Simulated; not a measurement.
# BaO (P1): convergence with smearing width

Aim: find how far smearing width must go before the results for BaO settle, at PBEsol. This setting moves, with any that are tied to it; all else stays.

Program: an electronic-structure code. These are calculated values, not measurements. Logs are shortened: lines on timing, memory, paths and dates and some standing lists are left out, and cuts for length are marked.

### Step 1. The cell of the first run

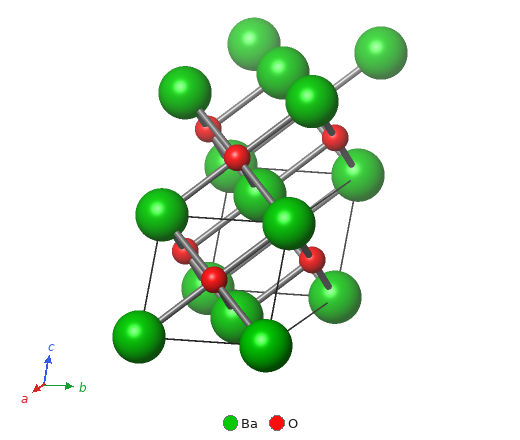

The structure, seen slightly off an axis (barium green, oxygen red).

The cell isn't the ideal one: atoms moved at random, drawn with an rms of 0.02 Å.

### Step 2. With smearing width 0.3 eV

input.yaml reads:

```yaml
crystal:
  lattice:
    - [0.0, 2.75, 2.75]
    - [2.75, 0.0, 2.75]
    - [2.75, 2.75, 0.0]
  atoms:
    - { symbol: Ba, position: [-0.004728, 0.002196, 0.004464] }
    - { symbol: O, position: [0.497091, 0.505641, 0.498651] }
kpoints:
  mp_grid: { grid: [5, 5, 5] }
scf:
  occupations: { method: fermi_dirac, width: 0.3 }
hamiltonian:
  xc: pbesol
  pseudopotentials: { kind: all_electron, lapw: { basis_error: 0.001 } }
output:
  forces: true
  stress: true
  eigenvalues: true
```

Potentials or basis: all-electron LAPW, scalar-relativistic.

Run with:

```sh
> dft run input.yaml --threads 1 --pin off --max-ram 3072MiB --backend cpu --events-out ev --progress --plain --runs-dir out
```

Wall time 20 s (1 thread of Arm Neoverse V1, shared host); peak memory 0.29 GiB.

What came out:

| Quantity | Value |
| --- | --- |
| Free energy | -223329.8155 eV |
| Pressure | -0.5 GPa |
| Largest force | 0.007 eV/Å |
| Band gap on the k mesh | 2.14 eV, indirect (least direct gap 2.34 eV) |

### Step 3. With smearing width 0.2 eV

Changes to input.yaml since step 2:

```diff
@@ -11,3 +11,3 @@
 scf:
-  occupations: { method: fermi_dirac, width: 0.3 }
+  occupations: { method: fermi_dirac, width: 0.2 }
 hamiltonian:
```

Potentials or basis: all-electron LAPW, scalar-relativistic.

Run with:

```sh
> dft run input.yaml --threads 1 --pin off --max-ram 3072MiB --backend cpu --events-out ev --progress --plain --runs-dir out
```

It took 20 s on 1 thread of Arm Neoverse V1, shared host; peak memory 0.29 GiB.

What came out:

* Free energy: -223329.8106 eV
* Pressure: -0.4 GPa
* Largest force: 0.005 eV/Å
* Band gap on the k mesh: 2.13 eV, indirect (least direct gap 2.33 eV)

### Step 4. With smearing width 0.15 eV

Changes to input.yaml since step 3:

```diff
@@ -11,3 +11,3 @@
 scf:
-  occupations: { method: fermi_dirac, width: 0.2 }
+  occupations: { method: fermi_dirac, width: 0.15 }
 hamiltonian:
```

Run with:

```sh
> dft run input.yaml --threads 1 --pin off --max-ram 3072MiB --backend cpu --events-out ev --progress --plain --runs-dir out
```

It took 19 s on 1 thread of Arm Neoverse V1, shared host; peak memory 0.29 GiB.

What came out:

```yaml
Free_energy: -223329.8102 eV
Pressure: -0.4 GPa
Largest_force: 0.005 eV/Å
Band_gap_on_the_k_mesh: 2.13 eV, indirect (least direct gap 2.33 eV)
```

### Step 5. With smearing width 0.1 eV

Changes to input.yaml since step 4:

```diff
@@ -11,3 +11,3 @@
 scf:
-  occupations: { method: fermi_dirac, width: 0.15 }
+  occupations: { method: fermi_dirac, width: 0.1 }
 hamiltonian:
```

Run with:

```sh
> dft run input.yaml --threads 1 --pin off --max-ram 3072MiB --backend cpu --events-out ev --progress --plain --runs-dir out
```

It took 19 s on 1 thread of Arm Neoverse V1, shared host; peak memory 0.28 GiB.

Results:

| Item | Value |
| --- | --- |
| Free energy | -223329.8102 eV |
| Pressure | -0.4 GPa |
| Largest force | 0.005 eV/Å |
| Band gap on the k mesh | 2.13 eV, indirect (least direct gap 2.33 eV) |

### Step 6. With smearing width 0.05 eV

Changes to input.yaml since step 5:

```diff
@@ -11,3 +11,3 @@
 scf:
-  occupations: { method: fermi_dirac, width: 0.1 }
+  occupations: { method: fermi_dirac, width: 0.05 }
 hamiltonian:
```

Potentials or basis: all-electron LAPW, scalar-relativistic.

Run with:

```sh
> dft run input.yaml --threads 1 --pin off --max-ram 3072MiB --backend cpu --events-out ev --progress --plain --runs-dir out
```

Run time: 19 s. Hardware: 1 thread of Arm Neoverse V1, shared host; peak memory 0.28 GiB.

What came out:

- Free energy: -223329.8102 eV
- Pressure: -0.4 GPa
- Largest force: 0.005 eV/Å
- Band gap on the k mesh: 2.13 eV, indirect (least direct gap 2.33 eV)

### Step 7. With smearing width 0.025 eV

Changes to input.yaml since step 6:

```diff
@@ -11,3 +11,3 @@
 scf:
-  occupations: { method: fermi_dirac, width: 0.05 }
+  occupations: { method: fermi_dirac, width: 0.025 }
 hamiltonian:
```

Run with:

```sh
> dft run input.yaml --threads 1 --pin off --max-ram 3072MiB --backend cpu --events-out ev --progress --plain --runs-dir out
```

Run time: 19 s. Hardware: 1 thread of Arm Neoverse V1, shared host; peak memory 0.29 GiB.

It converged, with:

| Property | Result |
| --- | --- |
| Free energy | -223329.8102 eV |
| Pressure | -0.4 GPa |
| Largest force | 0.005 eV/Å |
| Band gap on the k mesh | 2.13 eV, indirect (least direct gap 2.33 eV) |

### Step 8. With smearing width 0.01 eV

Changes to input.yaml since step 7:

```diff
@@ -11,3 +11,3 @@
 scf:
-  occupations: { method: fermi_dirac, width: 0.025 }
+  occupations: { method: fermi_dirac, width: 0.01 }
 hamiltonian:
```

Potentials or basis: all-electron LAPW, scalar-relativistic.

Run with:

```sh
> dft run input.yaml --threads 1 --pin off --max-ram 3072MiB --backend cpu --events-out ev --progress --plain --runs-dir out
```

Log:

```text
Warning: RAYON_NUM_THREADS=1 ignored (pool sized by the plan → 1); use --threads N
LAPW: plane waves up to 7.242 Å⁻¹, error target 1.0e-3 eV per atom; small_component_spin mean_spin; O in spheres of 1.291 Å, 6 of its electrons in bands, Dirac shells []; Ba in spheres of 1.445 Å, 28 of its electrons in bands, Dirac shells [] (how accurate: hamiltonian.pseudopotentials.lapw.basis_error, Limitations)
Engine: dft, aarch64-unknown-linux-gnu
Pseudopotentials: kind: all_electron
Pseudopotential: Ba, LAPW, valence charge 28, lapw/all_electron/scalar/gaussian/Ba, Koelling and Harmon's equation, gaussian nucleus
Pseudopotential: O, LAPW, valence charge 6, lapw/all_electron/scalar/gaussian/O, Koelling and Harmon's equation, gaussian nucleus
Functional definition: PBEsol
  exchange = pbesol_x
  correlation = pbesol_c
Crystal: 2 atoms, lattice volume = 41.594 Å³
Basis set: ecut = 199.83791260469337 eV, 283 PW (Γ), exchange–correlation at level 2
Bands: 21, of which v1, the nominal top of the filled ones, is band 17 counted from 1 (16 counted from 0)
Symmetry: 1 space group operations
Space group: P1 (ITA 1), of the structure as read, at distance tolerance 3.5e-5 Å
k-points: 63 of 125 (time reversal used)
Non-local potential: Ba, projectors of the file, none
Non-local potential: O, projectors of the file, none
Initial density: superposition of atomic densities (chi_scale 0.1, normalization cell, long waves kept (reshape's long-wave potential 0.00 eV rms))
Initial wavefunctions: plane waves of lowest kinetic energy (no species holds an atomic orbital)
Functional: x = pbesol(κ = 0.804, μ = 0.12345679012345678), c = pbesol(β = 0.046)
iter 1 solved again at ethr=8.54e-3 eV; its pass at ethr=1.00e-1 eV (dr2=2.90e0 eV) is discarded
SCF iter   1: F=—  HF=-223332.143556 eV  |F-HF|=—  |Δ(HF+E_count)|=         —  Δρ=6.29e-2  dr2=2.90e0  ethr=8.54e-3  ⟨swp⟩=2.0  Hψ=8965  notcnv=0
preconditioner: auto → none  [insulator: Δε(μ)=5.075 eV  Ē_g=16.621 eV  σ=0.010 eV  W_gap=1.00  n_scr=14 (ndim 8)  ℏωp=23.0 eV  f_vac=0.000  D(μ)=0.00/eV (n_scr^D=0)  ε∞_Penn≈2.9]
SCF iter   2: F=—  HF=-223331.944496 eV  |F-HF|=—  |Δ(HF+E_count)|=   1.99e-1  Δρ=4.93e-2  dr2=1.72e0  ethr=8.53e-3  ⟨swp⟩=3.1  Hψ=4676  notcnv=0
SCF iter   3: F=—  HF=-223329.849955 eV  |F-HF|=—  |Δ(HF+E_count)|=    2.09e0  Δρ=1.59e-2  dr2=1.84e-1  ethr=5.06e-3  ⟨swp⟩=3.0  Hψ=4716  notcnv=0
SCF iter   4: F=—  HF=-223330.007901 eV  |F-HF|=—  |Δ(HF+E_count)|=         —  Δρ=1.74e-2  dr2=2.25e-1  ethr=5.42e-4  ⟨swp⟩=3.0  Hψ=4909  notcnv=0
the basis was enlarged: its passes take 107.8 KiB over the memory plan, 1 of 1 planned eigensolver slots
SCF iter   5: F=—  HF=-223329.854975 eV  |F-HF|=—  |Δ(HF+E_count)|=   1.53e-1  Δρ=1.08e-2  dr2=8.98e-2  ethr=5.42e-4  ⟨swp⟩=2.9  Hψ=4336  notcnv=0
iter 6 solved again at ethr=1.97e-6 eV; its pass at ethr=2.64e-4 eV (dr2=6.69e-4 eV) is discarded
SCF iter   6: F=—  HF=-223329.810616 eV  |F-HF|=—  |Δ(HF+E_count)|=   4.44e-2  Δρ=9.33e-4  dr2=6.67e-4  ethr=1.97e-6  ⟨swp⟩=2.5  Hψ=7347  notcnv=0
SCF iter   7: F=—  HF=-223329.810231 eV  |F-HF|=—  |Δ(HF+E_count)|=   3.85e-4  Δρ=3.30e-4  dr2=8.34e-5  ethr=1.96e-6  ⟨swp⟩=2.0  Hψ=4411  notcnv=0
SCF iter   8: F=—  HF=-223329.810185 eV  |F-HF|=—  |Δ(HF+E_count)|=   4.58e-5  Δρ=1.89e-5  dr2=2.16e-7  ethr=2.45e-7  ⟨swp⟩=3.0  Hψ=4324  notcnv=0
SCF iter   9: F=-223329.810191 eV  HF=-223329.810191 eV  |F-HF|=2.81e-8  |Δ(HF+E_count)|=   5.78e-6  Δρ=5.49e-6  dr2=9.39e-9  ethr=6.35e-10  ⟨swp⟩=3.0  Hψ=4505  notcnv=0
SCF 1 converged in 9 iterations: F = -223329.810191 eV  dr2 = 9.39e-9
SCF converged after 9 iterations
Free energy (F): -223329.810191 eV
Harris-Foulkes:  -223329.810191 eV  (|F-HF|=2.81e-8)
Internal energy: -223329.810191 eV  (E = F + TS)
E sigma→0 (E₀):  -223329.810191 eV
Fermi energy:    12.476495 eV
--- Per-component energies (eV) ---
  E_band       = -2073.810392
  E_kinetic    = 237805.354546
  E_xc         = -5533.511042
  E_electrostatic = -455601.653695  (all electrons and nuclei)
  E_smearing   = -0.000000  (= −TS)
  E_closure    = 0.000000  (closes the sum)
  E_atoms      = -223317.278020  (free atoms, spherical and without spin; not in F)
  Σ components = -223329.810191   (vs F -223329.810191, Δ=0.00e0)
  Basis errors (estimates in eV, not in F): energy 4.0e-4 per atom: plane waves 3.6e-4 (1.9e-4 summed), levels above the bands 9.1e-265, relativity 2.2e-8, radial functions 3.1e-5, core shells 9.3e-9; eigenvalues (radial functions only) 1.6e-5; not estimated: angular momenta, meshes, grids; target (lapw.basis_error) 1.0e-3; muffin-tin radii O 1.291 Å, Ba 1.445 Å
--- Forces (eV/Å), atoms counted from 1 ---
  atom   1  Ba    -0.00170993    -0.00289637     0.00383488
  atom   2  O      0.00171563     0.00290547    -0.00384620
  max |Σ_I F_I| component: 1.13e-5 eV/Å
--- Stress (GPa, compression-positive) ---
       -0.413591      -0.000104       0.000141
       -0.000104      -0.408627       0.000233
        0.000141       0.000233      -0.402976
  P = ⅓ Tr σ = -0.4084 GPa (-4.084 kbar)
--- Band table (eV; the first three rows and the last of 63) ---
  k-point 0: bands = ["-223.4030", "-160.6211", "-160.6211", "-160.6210", "-69.5588", "-69.5587", "-69.5587", "-69.5477", "-69.5477", "-14.2419", "-3.4779", "1.3071", "1.3072", "1.3075", "10.9913", "10.9916", "10.9918", "15.0220", "16.1969", "16.1975", "16.1983"]
  k-point 1: bands = ["-223.4030", "-160.6211", "-160.6211", "-160.6210", "-69.5587", "-69.5587", "-69.5587", "-69.5477", "-69.5477", "-14.1459", "-3.7519", "1.2136", "1.2622", "1.2624", "10.3041", "10.5705", "10.5707", "15.7799", "16.6101", "16.8677", "16.8682"]
  k-point 2: bands = ["-223.4030", "-160.6211", "-160.6211", "-160.6210", "-69.5587", "-69.5587", "-69.5587", "-69.5477", "-69.5476", "-13.9824", "-4.1978", "1.0793", "1.1922", "1.1923", "9.5112", "10.0041", "10.0042", "16.2349", "18.3762", "18.3765", "18.6820"]
  k-point 62: bands = ["-223.4030", "-160.6211", "-160.6211", "-160.6210", "-69.5587", "-69.5587", "-69.5587", "-69.5477", "-69.5476", "-13.9208", "-4.1248", "0.5226", "0.9936", "1.0712", "9.8464", "10.1471", "10.7015", "16.3271", "17.0547", "18.7759", "19.4947"]
```

Run time: 19 s. Hardware: 1 thread of Arm Neoverse V1, shared host; peak memory 0.29 GiB.

Results:

```
Free energy            : -223329.8102 eV
Pressure               : -0.4 GPa
Largest force          : 0.005 eV/Å
Band gap on the k mesh : 2.13 eV, indirect (least direct gap 2.33 eV)
```

### Step 9. Summary

```csv
smearing width,"energy less the tightest run, at zero smearing (meV/atom)",pressure (GPa),gap on the mesh (eV),SCF cycles,CPU time (s),peak memory (GiB)
0.3 eV,4.50,-0.46,2.140,9,20,0.29
0.2 eV,0.56,-0.42,2.129,9,20,0.29
0.15 eV,0.08,-0.41,2.128,9,19,0.29
0.1 eV,0.00,-0.41,2.128,9,19,0.28
0.05 eV,0.00,-0.41,2.128,9,19,0.28
0.025 eV,0.00,-0.41,2.128,9,19,0.29
0.01 eV,0.00,-0.41,2.128,9,19,0.29
```

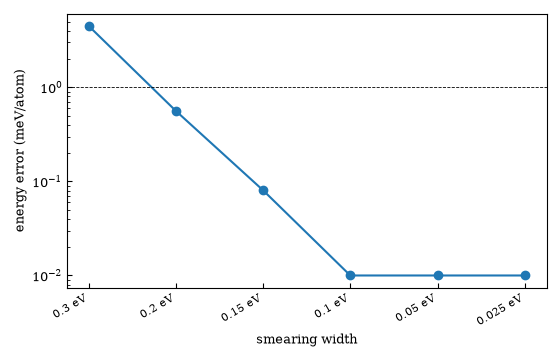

Size of the energy error against the tightest run, which is left out; errors under 0.01 meV/atom are drawn at 0.01, and the dashed line marks 1 meV/atom.

Against the tightest run, the energy stays within 1 meV/atom from 0.2 eV on; the pressure stays within 0.1 GPa from 0.3 eV on; the gap on the mesh stays within 0.01 eV from 0.2 eV on. The tightest run that finished is the yardstick and may itself not be fully converged.

Caveats: spin-orbit coupling is left out, which moves the levels of the heavy elements; an odd mesh through Γ misses points on the zone boundary, where band edges often lie.
